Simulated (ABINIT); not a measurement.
## Geometry relaxation of TbO2 (part 4 of 4)

The same run, continued: TbO2 (Fm-3m, 3 atoms in the cell); Kohn-Sham DFT of a periodic cell, PBEsol, JTH PAW PBE v2.0, spin-polarised (ABINIT 10.8.3); cutoff 625.86 eV, 7×7×7 k-mesh, fermi-dirac of 0.05 eV, collinear spins. The structure derives from an entry of the Crystallography Open Database.

Geometry of the input (Å; fractional positions):
```
0.0000  2.6100  2.6100
2.6100  0.0000  2.6100
2.6100  2.6100  0.0000
Tb 0.0000  0.0000  0.0000
O  0.7500  0.7500  0.7500
O  0.2500  0.2500  0.2500
```

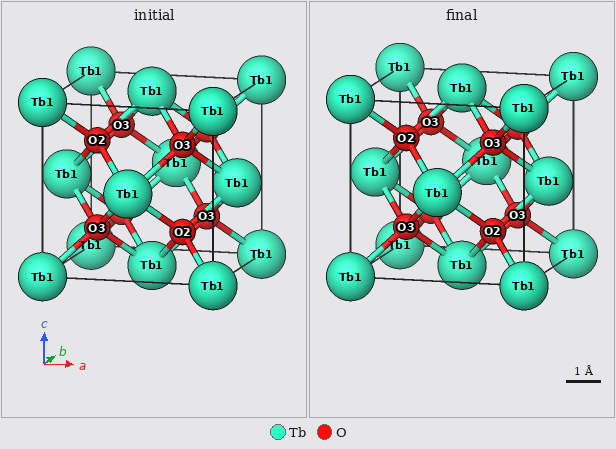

Fig. 1: Before (left) and after (right) the relaxation, at one scale (ball-and-stick view of the cell 4 times as large as that of the calculation, set on its symmetry axes, seen slightly off an axis). The atoms keep their places relative to the cell (all moves are under 0.005 Å). The drawn cell changes as follows: a = b = c 5.220 → 5.312 Å (+1.8 %); the volume changes by +5.4 %. Among the contacts that change: Tb1–O2 2.260 → 2.300 Å. The space group stays Fm-3m (No. 225). The energy falls by 63.0 meV per cell of the calculation in 4 geometry steps. All forces vanish by symmetry, so only the cell relaxes. (Atoms are counted from 1 in the order of the input.)

Results in brief:

- outcome: converged
- space group (tolerance 0.01 Å): Fm-3m (225)
- electrons treated: 31
- free energy: −4425.9819 eV
- Fermi energy: 1.978 eV
- gap on the k-point mesh: 0.28 eV
- net moment of the cell: 6.99 μB
- pressure: 0.00 GPa
- final volume: 37.48 Å³
- largest force (length of the vector) at the end: under 0.001 eV/Å
- final cell: a = 3.756 Å, b = 3.756 Å, c = 3.756 Å, α = 60.00°, β = 60.00°, γ = 60.00°
- hardware: 4 threads of Arm Neoverse V2, 112 GiB of memory available, shared host
- wall time: 5.4 min (CPU time 21 min)
- peak memory: 0.68 GiB

Remarks:

Semilocal DFT without U tends to delocalise the f electrons of such compounds and to underestimate the gap.
